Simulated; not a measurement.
## Phonon calculation of AlP (part 2 of 2)

The same run, continued: AlP (P6₃mc, 8 atoms in the cell); DFT PBE, scalar-relativistic, plane waves, PAW, no spin polarisation; cutoff 420 eV, 8×4×4 k-mesh, Gaussian smearing of 0.05 eV. The structure derives from a Materials Project entry. It belongs to a series of runs on one base structure; here: zone-centre modes of this cell by finite displacements.

Geometry of the input (Å; fractional positions):
```
-3.8877  0.0000  0.0000
0.0000  0.0000  -6.3807
0.0000  -6.7337  0.0000
Al 0.5000  1.0000  0.1667
Al 0.0000  1.0000  0.6667
Al 0.0000  0.5000  0.3333
Al 0.5000  0.5000  0.8333
P  0.5000  0.6250  0.1667
P  0.0000  0.6250  0.6667
P  0.0000  0.1250  0.3333
P  0.5000  0.1250  0.8333
```

### Log, continued
```
SCF iter   1: F=—  HF=-5177.742871 eV  |F-HF|=—  |Δ(HF+E_count)|=         —  Δρ=4.59e-4  dr2=4.63e-4  ethr=1.31e-6  ⟨swp⟩=3.2  Hψ=6480  notcnv=0  defer=133
preconditioner: auto → Resta (q_TF=auto, 2.071 Å⁻¹)  ε∞=4.8  [insulator: Δε(μ)=1.941 eV  Ē_g=8.385 eV  σ=0.050 eV  W_gap=1.00  n_scr=22 (ndim 8)  ℏωp=16.3 eV  f_vac=0.000  D(μ)=0.00/eV (n_scr^D=0)  ε∞_Penn≈4.8]
SCF iter   2: F=—  HF=-5177.742807 eV  |F-HF|=—  |Δ(HF+E_count)|=   6.38e-5  Δρ=2.42e-4  dr2=1.08e-4  ethr=1.31e-6  ⟨swp⟩=2.2  Hψ=1557  notcnv=0  defer=133
SCF iter   3: F=—  HF=-5177.742802 eV  |F-HF|=—  |Δ(HF+E_count)|=   4.74e-6  Δρ=5.25e-5  dr2=6.13e-6  ethr=3.38e-7  ⟨swp⟩=2.4  Hψ=1725  notcnv=0  defer=133
SCF iter   4: F=—  HF=-5177.742830 eV  |F-HF|=—  |Δ(HF+E_count)|=   2.78e-5  Δρ=9.92e-6  dr2=3.26e-7  ethr=1.92e-8  ⟨swp⟩=2.1  Hψ=1817  notcnv=0  defer=133
SCF iter   5: F=—  HF=-5177.742829 eV  |F-HF|=—  |Δ(HF+E_count)|=   6.72e-7  Δρ=3.12e-6  dr2=2.59e-8  ethr=1.02e-9  ⟨swp⟩=2.1  Hψ=1826  notcnv=0  defer=133
SCF iter   6: F=—  HF=-5177.742829 eV  |F-HF|=—  |Δ(HF+E_count)|=   2.29e-8  Δρ=8.79e-7  dr2=2.22e-9  ethr=8.08e-11  ⟨swp⟩=2.1  Hψ=1877  notcnv=0  defer=133
SCF iter   7: F=—  HF=-5177.742829 eV  |F-HF|=—  |Δ(HF+E_count)|=   1.36e-9  Δρ=2.11e-7  dr2=1.32e-10  ethr=6.95e-12  ⟨swp⟩=2.5  Hψ=1951  notcnv=0  defer=133
SCF iter   8: F=-5177.742829 eV  HF=-5177.742829 eV  |F-HF|=0.00e0  |Δ(HF+E_count)|=  1.16e-10  Δρ=5.39e-8  dr2=9.02e-12  ethr=1.00e-12  ⟨swp⟩=5.0  Hψ=4249  notcnv=0
SCF 6 converged in 8 iterations: F = -5177.742829 eV  dr2 = 9.02e-12
iter 1 solved again at ethr=1.88e-9 eV; its pass at ethr=3.10e-3 eV (dr2=6.03e-7 eV) is discarded
SCF iter   1: F=—  HF=-5177.742707 eV  |F-HF|=—  |Δ(HF+E_count)|=         —  Δρ=2.20e-5  dr2=6.50e-7  ethr=1.88e-9  ⟨swp⟩=3.0  Hψ=6223  notcnv=0  defer=132
preconditioner: auto → Resta (q_TF=auto, 2.071 Å⁻¹)  ε∞=4.8  [insulator: Δε(μ)=1.936 eV  Ē_g=8.385 eV  σ=0.050 eV  W_gap=1.00  n_scr=22 (ndim 8)  ℏωp=16.3 eV  f_vac=0.000  D(μ)=0.00/eV (n_scr^D=0)  ε∞_Penn≈4.8]
SCF iter   2: F=—  HF=-5177.742774 eV  |F-HF|=—  |Δ(HF+E_count)|=   6.63e-5  Δρ=1.17e-5  dr2=1.55e-7  ethr=1.88e-9  ⟨swp⟩=2.0  Hψ=1839  notcnv=0  defer=132
SCF iter   3: F=—  HF=-5177.742774 eV  |F-HF|=—  |Δ(HF+E_count)|=   4.66e-8  Δρ=2.48e-6  dr2=1.28e-8  ethr=4.85e-10  ⟨swp⟩=2.1  Hψ=1668  notcnv=0  defer=132
SCF iter   4: F=—  HF=-5177.742774 eV  |F-HF|=—  |Δ(HF+E_count)|=   2.35e-9  Δρ=8.22e-7  dr2=1.26e-9  ethr=4.00e-11  ⟨swp⟩=2.4  Hψ=1693  notcnv=0  defer=132
SCF iter   5: F=-5177.742774 eV  HF=-5177.742774 eV  |F-HF|=4.46e-11  |Δ(HF+E_count)|=  6.83e-10  Δρ=1.57e-7  dr2=6.98e-11  ethr=1.00e-12  ⟨swp⟩=3.7  Hψ=4879  notcnv=0
SCF 7 converged in 5 iterations: F = -5177.742774 eV  dr2 = 6.98e-11
  greatest PAW one-centre occupation: 0.780 electrons in one spin orbital (limit 2), on the P atom at site 5 (counted from 0), in its partial waves of l = 0
iter 1 solved again at ethr=1.20e-6 eV; its pass at ethr=3.10e-3 eV (dr2=3.85e-4 eV) is discarded
SCF iter   1: F=—  HF=-5177.743128 eV  |F-HF|=—  |Δ(HF+E_count)|=         —  Δρ=4.62e-4  dr2=4.59e-4  ethr=1.20e-6  ⟨swp⟩=3.2  Hψ=8791  notcnv=0  defer=177
preconditioner: auto → Resta (q_TF=auto, 2.071 Å⁻¹)  ε∞=4.8  [insulator: Δε(μ)=1.945 eV  Ē_g=8.385 eV  σ=0.050 eV  W_gap=1.00  n_scr=22 (ndim 8)  ℏωp=16.3 eV  f_vac=0.000  D(μ)=0.00/eV (n_scr^D=0)  ε∞_Penn≈4.8]
SCF iter   2: F=—  HF=-5177.743058 eV  |F-HF|=—  |Δ(HF+E_count)|=   6.97e-5  Δρ=2.39e-4  dr2=1.02e-4  ethr=1.20e-6  ⟨swp⟩=2.1  Hψ=2204  notcnv=0  defer=177
SCF iter   3: F=—  HF=-5177.743052 eV  |F-HF|=—  |Δ(HF+E_count)|=   6.15e-6  Δρ=4.77e-5  dr2=5.60e-6  ethr=3.20e-7  ⟨swp⟩=2.6  Hψ=2504  notcnv=0  defer=177
SCF iter   4: F=—  HF=-5177.743070 eV  |F-HF|=—  |Δ(HF+E_count)|=   1.79e-5  Δρ=8.99e-6  dr2=3.63e-7  ethr=1.75e-8  ⟨swp⟩=2.3  Hψ=2531  notcnv=0  defer=177
SCF iter   5: F=—  HF=-5177.743069 eV  |F-HF|=—  |Δ(HF+E_count)|=   9.40e-7  Δρ=3.03e-6  dr2=2.54e-8  ethr=1.14e-9  ⟨swp⟩=2.3  Hψ=2508  notcnv=0  defer=177
SCF iter   6: F=—  HF=-5177.743069 eV  |F-HF|=—  |Δ(HF+E_count)|=   1.44e-8  Δρ=8.37e-7  dr2=2.14e-9  ethr=7.94e-11  ⟨swp⟩=2.1  Hψ=2541  notcnv=0  defer=177
SCF iter   7: F=—  HF=-5177.743069 eV  |F-HF|=—  |Δ(HF+E_count)|=   1.12e-9  Δρ=2.10e-7  dr2=1.21e-10  ethr=6.69e-12  ⟨swp⟩=2.3  Hψ=2506  notcnv=0  defer=177
SCF iter   8: F=-5177.743069 eV  HF=-5177.743069 eV  |F-HF|=2.73e-12  |Δ(HF+E_count)|=  1.10e-10  Δρ=4.16e-8  dr2=4.58e-12  ethr=1.00e-12  ⟨swp⟩=5.0  Hψ=5774  notcnv=0
SCF 8 converged in 8 iterations: F = -5177.743069 eV  dr2 = 4.58e-12
iter 1 solved again at ethr=1.63e-9 eV; its pass at ethr=3.10e-3 eV (dr2=5.22e-7 eV) is discarded
SCF iter   1: F=—  HF=-5177.742971 eV  |F-HF|=—  |Δ(HF+E_count)|=         —  Δρ=2.10e-5  dr2=5.82e-7  ethr=1.63e-9  ⟨swp⟩=3.0  Hψ=8457  notcnv=0  defer=185
preconditioner: auto → Resta (q_TF=auto, 2.071 Å⁻¹)  ε∞=4.8  [insulator: Δε(μ)=1.951 eV  Ē_g=8.386 eV  σ=0.050 eV  W_gap=1.00  n_scr=22 (ndim 8)  ℏωp=16.3 eV  f_vac=0.000  D(μ)=0.00/eV (n_scr^D=0)  ε∞_Penn≈4.8]
SCF iter   2: F=—  HF=-5177.743045 eV  |F-HF|=—  |Δ(HF+E_count)|=   7.35e-5  Δρ=1.08e-5  dr2=1.41e-7  ethr=1.63e-9  ⟨swp⟩=2.0  Hψ=2507  notcnv=0  defer=185
SCF iter   3: F=—  HF=-5177.743045 eV  |F-HF|=—  |Δ(HF+E_count)|=   3.91e-8  Δρ=2.34e-6  dr2=1.11e-8  ethr=4.40e-10  ⟨swp⟩=2.1  Hψ=2281  notcnv=0  defer=185
SCF iter   4: F=—  HF=-5177.743045 eV  |F-HF|=—  |Δ(HF+E_count)|=   1.92e-9  Δρ=8.35e-7  dr2=1.19e-9  ethr=3.47e-11  ⟨swp⟩=2.5  Hψ=2446  notcnv=0  defer=185
SCF iter   5: F=-5177.743045 eV  HF=-5177.743045 eV  |F-HF|=3.64e-11  |Δ(HF+E_count)|=  6.21e-10  Δρ=1.70e-7  dr2=7.69e-11  ethr=1.00e-12  ⟨swp⟩=3.5  Hψ=6552  notcnv=0
SCF 9 converged in 5 iterations: F = -5177.743045 eV  dr2 = 7.69e-11
SCF converged after 7 iterations
Free energy (F): -5177.745025 eV
Harris-Foulkes:  -5177.745025 eV  (|F-HF|=2.34e-10)
Internal energy: -5177.745025 eV  (E = F + TS)
E sigma→0 (E₀):  -5177.745025 eV
Fermi energy:    5.877370 eV
--- Per-component energies (eV) ---
  E_band       = 13.440959
  E_kinetic    = 372.573344
  E_local      = -338.862632  (includes V_loc(G=0)·N_el)
  E_nonlocal   = 177.693315
  E_hartree    = 103.051084
  E_xc         = -405.098831
  E_vxc        = -358.877597  (∫ρ·V_xc dr)
  E_paw        = -4147.323783  (= ΣΔE_a)
  E_vpaw       = -45.187642  (= ΣTr[D̂ρ^β])
  E_aug_tail   = 0.000004  (compensation charges beyond the density's cutoff)
  E_ewald      = -939.777525
  E_smearing   = -0.000000  (= −TS)
  E_closure    = -0.000000  (closes the sum)
  Σ components = -5177.745025   (vs F -5177.745025, Δ=0.00e0)
--- Forces (eV/Å), atoms counted from 1 ---
  atom   1  Al     0.00000000     0.00018376     0.00046770
  atom   2  Al     0.00000000     0.00018376     0.00046770
  atom   3  Al    -0.00000000    -0.00018376     0.00046770
  atom   4  Al    -0.00000000    -0.00018376     0.00046770
  atom   5  P      0.00000000     0.00000683    -0.00046958
  atom   6  P      0.00000000     0.00000683    -0.00046958
  atom   7  P     -0.00000000    -0.00000683    -0.00046958
  atom   8  P     -0.00000000    -0.00000683    -0.00046958
  max |Σ_I F_I| component: 7.50e-6 eV/Å
--- Band table (eV; the first three rows and the last of 45) ---
  k-point 0: bands = ["-6.5663", "-4.9966", "-4.9477", "-4.3183", "-0.6219", "-0.4094", "0.4550", "1.4585", "2.7609", "2.9161", "3.9870", "3.9871", "4.0605", "4.7880", "4.8965", "4.8965", "6.8588", "7.2484", "8.0106", "8.2687", "8.8594", "9.1220", "9.1220", "9.5948"]
  k-point 1: bands = ["-6.4175", "-5.3953", "-4.8370", "-4.3147", "-0.4932", "-0.2321", "0.9890", "1.2625", "2.8923", "3.0162", "3.4303", "3.7299", "3.9794", "4.1692", "4.6530", "4.7692", "7.0469", "7.9116", "8.4798", "8.5820", "8.9847", "9.0899", "9.4701", "9.7276"]
  k-point 2: bands = ["-5.9940", "-5.9940", "-4.5582", "-4.5582", "-0.1919", "-0.1919", "1.5944", "1.5944", "2.4487", "2.4487", "3.2567", "3.2567", "4.1855", "4.1855", "4.4546", "4.4546", "7.5443", "7.5443", "8.9235", "8.9235", "9.3437", "9.3437", "9.8695", "9.8695"]
  k-point 44: bands = ["-4.6489", "-4.6489", "-4.6489", "-4.6489", "-0.4882", "-0.4882", "-0.4882", "-0.4882", "3.2766", "3.2766", "3.2766", "3.2766", "3.3013", "3.3013", "3.3013", "3.3013", "7.2055", "7.2055", "7.2055", "7.2055", "8.1852", "8.1852", "8.1852", "8.1852"]
--- Phonons: 8 displaced members + reference (amplitude 0.02 Å, Σ member SCF iterations 52) ---
  symmetry images taken by strict's conditions (phonons.symmetry_images: auto; settled by no image being taken that strict refuses)
  ASR residual: 3.886e-4 → 0.000e0 eV/Å²; symmetrization residual: 3.170e-3 eV/Å²
  largest component of a force at the reference: 4.7e-4 eV/Å
  ASR residual per site (eV/Å²): 1.84e-4 1.84e-4 1.84e-4 1.84e-4 3.89e-4 3.89e-4 3.89e-4 3.89e-4
  Γ frequencies (cm⁻¹): 0.00 0.00 0.00 104.94 105.11 105.37 141.20 156.29 185.47 279.32 319.64 332.56 373.30 386.09 396.70 402.13 409.34 409.51 409.55 412.45 415.64 419.63 425.72 425.78
  density of states and harmonic sums: on the 16×10×9 q-mesh, interpolated from the force constants of a 1×1×1 supercell (no non-analytic term)
  largest difference from the sums on the solved wave vectors: F 3.14e-1 eV, S 5.73e-4 and C_V 2.58e-4 eV/K
  zero-point energy: 0.441259 eV/cell   skipped modes (ω ≤ 0): 4, of them read as no rigid motion or as one in doubt: 1 (1.389e-3 modes/cell left out, lowest -2.72 cm⁻¹)   left out of the sums: 1.45e-4 of the cell's modes: C_V's classical limit lies that fraction below 3 k_B per atom; for a crystal, a wire or a layer, F and S can be off by more, and a phonons.interpolated_qmesh denser along its periods is the remedy for the sampling
```

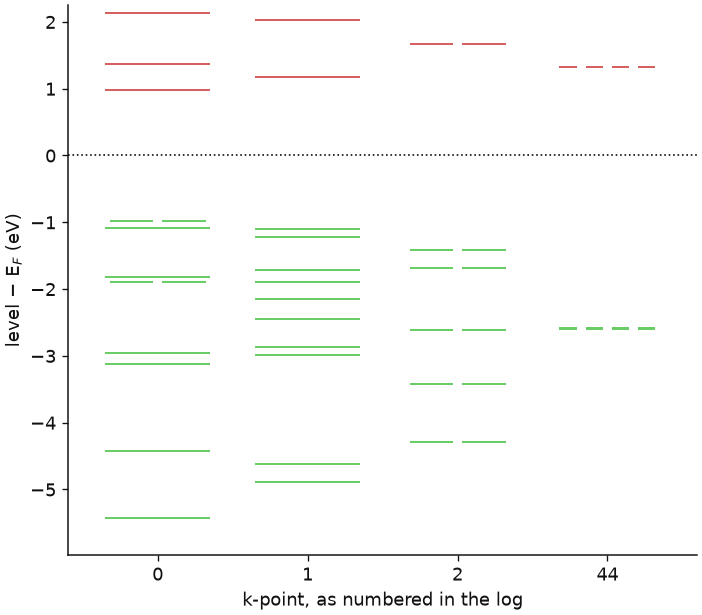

**Figure 1.** Kohn–Sham levels near the Fermi level (dotted) at the few k-points that the log prints; levels within 0.02 eV of each other stand side by side. Among these points the highest filled and lowest empty levels are 1.96 eV apart, which is the gap on the mesh.

Cost: the PBE phonon run behind this took 90 s on 2 threads of Arm Neoverse V1, with a peak memory of 0.56 GiB. The command was `dft run input.yaml --threads 2 --pin off --max-ram 5120MiB --backend cpu --events-out ev --progress --plain --runs-dir out`. The host was shared, and the program was a development build.
